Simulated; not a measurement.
## Run report: AlN, geometry relaxation (part 3 of 3)

AlN (slab, 16 atoms in the cell); DFT PBEsol, scalar-relativistic, plane waves, PAW, no spin polarisation; cutoff 420 eV, 5×9×1 k-mesh, Gaussian smearing of 0.05 eV. The structure derives from an entry of the Crystallography Open Database. The input holds or restrains some coordinates. It belongs to a series of runs on one base structure; here: upper atoms moved at random (sigma 0.25 Å), then relaxed.

Geometry of the input (Å; fractional positions):
```
6.2274  0.0000  0.0000
-1.5568  2.6965  0.0000
0.0000  0.0000  23.0632
N  0.1667  0.6667  0.3252
N  0.6667  0.6667  0.3252
Al 0.3333  0.3333  0.3507
Al 0.8333  0.3333  0.3507
N  0.3333  0.3333  0.4332
N  0.8333  0.3333  0.4332
Al 0.1667  0.6667  0.4587
Al 0.6667  0.6667  0.4587
N  0.1569  0.6734  0.5486
N  0.6590  0.6492  0.5455
Al 0.3230  0.3172  0.5672
Al 0.8197  0.3326  0.5636
N  0.4019  0.4992  0.6442
N  0.8500  0.4529  0.6362
Al 0.0883  0.6772  0.6811
Al 0.6547  0.4988  0.6899
```

Trajectory as extended XYZ, continued:
```
16
Lattice="6.2274 0.0000 0.0000 -1.5568 2.6965 0.0000 0.0000 0.0000 23.0632" Properties=species:S:1:pos:R:3:forces:R:3 step=3 energy=-7237.94646
N     0.0000    1.7977    7.5000   -0.0199  -0.0119   1.7736
N     3.1137    1.7977    7.5000    0.0129   0.0033   1.7944
Al    1.5568    0.8988    8.0881   -0.0093   0.0000  -2.0484
Al    4.6705    0.8988    8.0881    0.0068   0.0074  -2.1146
N     1.5568    0.8988    9.9917   -0.0956  -0.0330   0.7455
N     4.6705    0.8988    9.9917    0.0533   0.0271   1.0956
Al    0.0000    1.7977   10.5798    0.1690   0.1817  -0.4016
Al    3.1137    1.7977   10.5798   -0.3312  -0.1480  -0.7798
N    -0.0353    1.8231   12.5316    0.2509  -0.2407   0.0068
N     3.0580    1.7748   12.4816   -0.3860   0.2847   0.0129
Al    1.5150    0.9014   13.1351   -0.1514   0.5734  -0.8622
Al    4.6003    0.8912   12.9924    0.5833   0.0210  -0.5070
N     1.4985    1.1583   15.1133   -0.6175  -1.3321   1.2251
N     4.6453    1.1325   14.7867   -0.3090  -1.2979   1.6740
Al   -0.2450    1.9405   15.5915    1.6354   0.5004  -1.1025
Al    3.2325    1.4346   15.8137   -0.7922   1.4644  -0.5122
16
Lattice="6.2274 0.0000 0.0000 -1.5568 2.6965 0.0000 0.0000 0.0000 23.0632" Properties=species:S:1:pos:R:3:forces:R:3 step=4 energy=-7238.96126
N     0.0000    1.7977    7.5000   -0.0137  -0.0091   1.8409
N     3.1137    1.7977    7.5000    0.0079   0.0014   1.8657
Al    1.5568    0.8988    8.0881   -0.0081   0.0008  -2.2512
Al    4.6705    0.8988    8.0881    0.0038   0.0062  -2.3236
N     1.5568    0.8988    9.9917   -0.0850  -0.0276   1.2382
N     4.6705    0.8988    9.9917    0.0469   0.0382   1.4997
Al    0.0000    1.7977   10.5798    0.1144   0.1598  -1.0718
Al    3.1137    1.7977   10.5798   -0.2602  -0.0964  -1.2865
N    -0.0250    1.8265   12.5168   -0.1234   0.0144   0.7379
N     3.0562    1.7932   12.4771    0.0983   0.0290   0.7130
Al    1.5129    0.9291   13.0991    0.0585   0.1109  -0.6507
Al    4.6193    0.8929   13.0147    0.1426   0.2460  -0.2655
N     1.4479    1.0450   15.1625    0.7657  -0.3305  -0.1695
N     4.6505    1.0089   14.8900   -0.0839  -1.4319   1.1222
Al   -0.1392    1.9299   15.5029   -0.0659  -0.4974  -0.5217
Al    3.1804    1.6184   15.7722   -0.5973   1.7868  -0.4838
16
Lattice="6.2274 0.0000 0.0000 -1.5568 2.6965 0.0000 0.0000 0.0000 23.0632" Properties=species:S:1:pos:R:3:forces:R:3 step=5 energy=-7239.53150
N     0.0000    1.7977    7.5000   -0.0033  -0.0020   1.9227
N     3.1137    1.7977    7.5000    0.0010  -0.0028   1.9403
Al    1.5568    0.8988    8.0881   -0.0076   0.0013  -2.4720
Al    4.6705    0.8988    8.0881    0.0031   0.0049  -2.5035
N     1.5568    0.8988    9.9917   -0.0735  -0.0173   1.7244
N     4.6705    0.8988    9.9917    0.0382   0.0331   1.8193
Al    0.0000    1.7977   10.5798    0.0031   0.1055  -1.2667
Al    3.1137    1.7977   10.5798   -0.1411  -0.0344  -1.3773
N    -0.0287    1.8271   12.5425   -0.1756   0.0617   0.5787
N     3.0675    1.8026   12.5021    0.2207  -0.0624   0.5197
Al    1.5198    0.9394   13.0684    0.1287  -0.0798  -0.2347
Al    4.6274    0.8935   13.0379   -0.0500   0.1672  -0.1894
N     1.4677    0.9861   15.1512    0.8464   0.0761  -0.4696
N     4.6370    0.8958   14.9720   -0.0596  -0.0811   0.3456
Al   -0.0931    1.8850   15.4482   -0.4220  -0.5727  -0.1007
Al    3.1407    1.7989   15.7088   -0.3084   0.4024  -0.2413
16
Lattice="6.2274 0.0000 0.0000 -1.5568 2.6965 0.0000 0.0000 0.0000 23.0632" Properties=species:S:1:pos:R:3:forces:R:3 step=6 energy=-7239.64543
N     0.0000    1.7977    7.5000    0.0031   0.0011   1.9722
N     3.1137    1.7977    7.5000   -0.0053  -0.0039   1.9734
Al    1.5568    0.8988    8.0881   -0.0013  -0.0001  -2.5888
Al    4.6705    0.8988    8.0881    0.0031   0.0023  -2.5663
N     1.5568    0.8988    9.9917   -0.0185  -0.0070   1.9704
N     4.6705    0.8988    9.9917    0.0126   0.0107   1.9064
Al    0.0000    1.7977   10.5798   -0.0474  -0.0125  -1.2657
Al    3.1137    1.7977   10.5798    0.0268   0.0283  -1.3425
N    -0.0081    1.8005   12.5534    0.0362   0.0175   0.0402
N     3.1111    1.8028   12.5287   -0.0304  -0.0164  -0.0145
Al    1.5625    0.9100   13.0235   -0.0546  -0.0315  -0.1216
Al    4.6530    0.8959   13.0347    0.0666   0.0354  -0.0554
N     1.5587    0.9142   15.0011   -0.0343  -0.0311   0.2342
N     4.6511    0.8995   15.0031    0.0722   0.0507   0.0316
Al   -0.0164    1.8026   15.4159    0.1078   0.0476  -0.2177
Al    3.1142    1.8105   15.6131   -0.1368  -0.0908   0.0425
16
Lattice="6.2274 0.0000 0.0000 -1.5568 2.6965 0.0000 0.0000 0.0000 23.0632" Properties=species:S:1:pos:R:3:forces:R:3 step=7 energy=-7239.66208
N     0.0000    1.7977    7.5000    0.0065   0.0026   2.0049
N     3.1137    1.7977    7.5000   -0.0082  -0.0058   2.0070
Al    1.5568    0.8988    8.0881   -0.0046  -0.0029  -2.6679
Al    4.6705    0.8988    8.0881    0.0077   0.0041  -2.6285
N     1.5568    0.8988    9.9917   -0.0323  -0.0176   2.1150
N     4.6705    0.8988    9.9917    0.0301   0.0187   2.0116
Al    0.0000    1.7977   10.5798   -0.0540  -0.0296  -1.4508
Al    3.1137    1.7977   10.5798    0.0527   0.0317  -1.4890
N    -0.0016    1.7976   12.5559   -0.0116  -0.0037   0.0914
N     3.1143    1.7988   12.5210    0.0192   0.0038   0.0115
Al    1.5684    0.9067   13.0040    0.0760   0.0380  -0.0099
Al    4.6572    0.8915   13.0255   -0.0740  -0.0327   0.0457
N     1.5665    0.9060   15.0026    0.0235   0.0124  -0.1050
N     4.6560    0.8918   14.9973    0.0962   0.0461  -0.0345
Al   -0.0022    1.7980   15.3288   -0.1217  -0.0742  -0.0656
Al    3.1143    1.7982   15.6311   -0.0054   0.0091   0.1641
16
Lattice="6.2274 0.0000 0.0000 -1.5568 2.6965 0.0000 0.0000 0.0000 23.0632" Properties=species:S:1:pos:R:3:forces:R:3 step=8 energy=-7239.67434
N     0.0000    1.7977    7.5000    0.0129   0.0062   2.0106
N     3.1137    1.7977    7.5000   -0.0148  -0.0097   2.0088
Al    1.5568    0.8988    8.0881   -0.0074  -0.0047  -2.6960
Al    4.6705    0.8988    8.0881    0.0106   0.0057  -2.6190
N     1.5568    0.8988    9.9917   -0.0481  -0.0268   2.1797
N     4.6705    0.8988    9.9917    0.0466   0.0283   1.9829
Al    0.0000    1.7977   10.5798   -0.1123  -0.0644  -1.3525
Al    3.1137    1.7977   10.5798    0.1122   0.0657  -1.5242
N    -0.0044    1.7954   12.5809    0.0030   0.0021  -0.0577
N     3.1178    1.8005   12.5113    0.0140   0.0081  -0.0202
Al    1.5812    0.9132   12.9953   -0.0365  -0.0210   0.1691
Al    4.6433    0.8836   13.0383    0.0439   0.0254   0.1382
N     1.5774    0.9114   15.0025    0.0227   0.0095  -0.0398
N     4.6535    0.8900   15.0069   -0.0650  -0.0392   0.0928
Al   -0.0048    1.7954   15.2527   -0.0070  -0.0009  -0.1268
Al    3.1118    1.7973   15.7141    0.0253   0.0155  -0.1461
16
Lattice="6.2274 0.0000 0.0000 -1.5568 2.6965 0.0000 0.0000 0.0000 23.0632" Properties=species:S:1:pos:R:3:forces:R:3 step=9 energy=-7239.67878
N     0.0000    1.7977    7.5000    0.0145   0.0070   2.0200
N     3.1137    1.7977    7.5000   -0.0160  -0.0105   2.0171
Al    1.5568    0.8988    8.0881   -0.0082  -0.0053  -2.7223
Al    4.6705    0.8988    8.0881    0.0114   0.0060  -2.6360
N     1.5568    0.8988    9.9917   -0.0516  -0.0286   2.2315
N     4.6705    0.8988    9.9917    0.0502   0.0306   2.0126
Al    0.0000    1.7977   10.5798   -0.1229  -0.0706  -1.3822
Al    3.1137    1.7977   10.5798    0.1228   0.0716  -1.5206
N    -0.0057    1.7946   12.5850    0.0184   0.0101   0.0173
N     3.1194    1.8013   12.5130   -0.0184  -0.0098  -0.0046
Al    1.5813    0.9132   13.0009    0.0457   0.0270  -0.0232
Al    4.6429    0.8833   13.0444   -0.0293  -0.0176   0.0265
N     1.5780    0.9114   14.9896    0.0179   0.0114  -0.0194
N     4.6502    0.8878   15.0121    0.0137   0.0074  -0.0064
Al   -0.0043    1.7956   15.2146   -0.0322  -0.0198   0.0003
Al    3.1098    1.7960   15.7075   -0.0157  -0.0089  -0.0132
16
Lattice="6.2274 0.0000 0.0000 -1.5568 2.6965 0.0000 0.0000 0.0000 23.0632" Properties=species:S:1:pos:R:3:forces:R:3 step=10 energy=-7239.67900
N     0.0000    1.7977    7.5000    0.0152   0.0073   2.0231
N     3.1137    1.7977    7.5000   -0.0166  -0.0109   2.0195
Al    1.5568    0.8988    8.0881   -0.0085  -0.0055  -2.7285
Al    4.6705    0.8988    8.0881    0.0117   0.0063  -2.6377
N     1.5568    0.8988    9.9917   -0.0516  -0.0287   2.2425
N     4.6705    0.8988    9.9917    0.0503   0.0309   2.0142
Al    0.0000    1.7977   10.5798   -0.1322  -0.0765  -1.3917
Al    3.1137    1.7977   10.5798    0.1330   0.0778  -1.5681
N    -0.0043    1.7951   12.5850   -0.0312  -0.0135   0.0183
N     3.1191    1.8013   12.5093    0.0304   0.0143   0.0088
Al    1.5848    0.9151   12.9945   -0.0339  -0.0223  -0.0009
Al    4.6400    0.8816   13.0440    0.0234   0.0160  -0.0193
N     1.5759    0.9101   14.9794    0.0008  -0.0009   0.0142
N     4.6464    0.8858   15.0077   -0.0007  -0.0048   0.0029
Al   -0.0083    1.7930   15.1993    0.0089   0.0079  -0.0026
Al    3.1036    1.7924   15.7032    0.0010   0.0028   0.0050
16
Lattice="6.2274 0.0000 0.0000 -1.5568 2.6965 0.0000 0.0000 0.0000 23.0632" Properties=species:S:1:pos:R:3:forces:R:3 step=11 energy=-7239.67912
N     0.0000    1.7977    7.5000    0.0153   0.0074   2.0248
N     3.1137    1.7977    7.5000   -0.0167  -0.0110   2.0213
Al    1.5568    0.8988    8.0881   -0.0087  -0.0056  -2.7328
Al    4.6705    0.8988    8.0881    0.0119   0.0063  -2.6415
N     1.5568    0.8988    9.9917   -0.0529  -0.0292   2.2511
N     4.6705    0.8988    9.9917    0.0513   0.0313   2.0212
Al    0.0000    1.7977   10.5798   -0.1321  -0.0758  -1.3871
Al    3.1137    1.7977   10.5798    0.1312   0.0764  -1.5539
N    -0.0056    1.7947   12.5873    0.0001  -0.0002  -0.0014
N     3.1194    1.8013   12.5108    0.0022   0.0010  -0.0053
Al    1.5835    0.9145   12.9966   -0.0038  -0.0024  -0.0035
Al    4.6405    0.8818   13.0439    0.0019   0.0015   0.0075
N     1.5767    0.9107   14.9831   -0.0013   0.0001  -0.0014
N     4.6473    0.8859   15.0092   -0.0016   0.0001  -0.0024
Al   -0.0076    1.7937   15.2015    0.0017  -0.0003   0.0017
Al    3.1053    1.7932   15.7047    0.0015   0.0005   0.0015
```

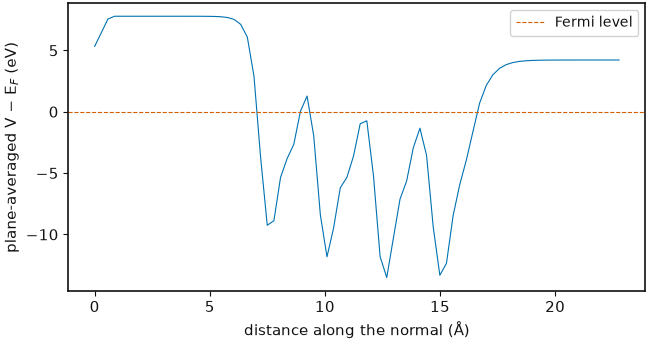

Plane average of the electrostatic potential energy of an electron across the cell, from the Fermi level. The vacuum level lies 4.21 eV above the Fermi level on the upper side and 7.78 eV on the lower.

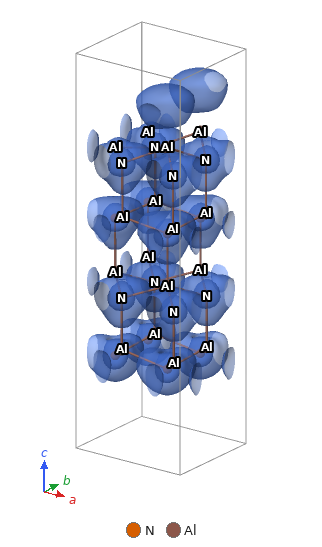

Isosurface of the electron localisation function at 0.75 (blue), seen slightly off an axis. Core shells and regions of very low density are left out. Sticks mark near contacts. Values along some short contacts: Al–N (1.83 Å): the ELF is about 0.85 at the midpoint. Al–N (1.88 Å): the ELF is about 0.85 at the midpoint. The fields are those of the smooth PAW valence density.

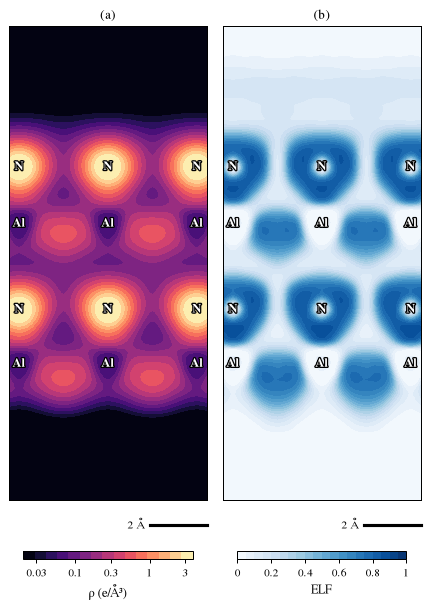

(a) valence charge density (pseudo); (b) ELF on the (100) plane of the calculation cell, a cut from vacuum to vacuum. The section cuts through Al and N sites. Al–N (1.90 Å): ρ at the midpoint is about 0.63 e/Å³; the ELF is about 0.85 at the midpoint. Al–N (1.90 Å): the density is about 0.63 e/Å³ at the midpoint; the ELF is about 0.85 at the midpoint. Al–N (1.99 Å): ρ is about 0.56 e/Å³ halfway; the ELF is about 0.85 at the midpoint. The density dies away to nearly zero in the vacuum.

Key numbers:

```json
{"quantity": "outcome", "value": "converged under the restraints of the input"}
{"quantity": "electrons treated", "value": "64"}
{"quantity": "free energy", "value": "−7239.6791 eV"}
{"quantity": "work function, top face", "value": "4.21 eV"}
{"quantity": "work function, bottom face", "value": "7.78 eV"}
{"quantity": "Fermi energy", "value": "0.556 eV"}
{"quantity": "gap on the k-point mesh", "value": "none (metallic)"}
{"quantity": "final volume", "value": "387.29 Å³"}
{"quantity": "work function (upper face)", "value": "4.21 eV"}
{"quantity": "largest force (length of the vector) at the end, held atoms and coordinates included", "value": "2.733 eV/Å"}
{"quantity": "wall time", "value": "4.4 min (CPU time 8.7 min)"}
{"quantity": "peak memory", "value": "0.85 GiB"}
```

Notes:

Warnings of the run: the exchange-correlation potential is rough where the density is thin.

Hardware used: 2 threads of Intel Xeon Platinum 8488C (Sapphire Rapids). The host was shared with other jobs. The program was a development build.
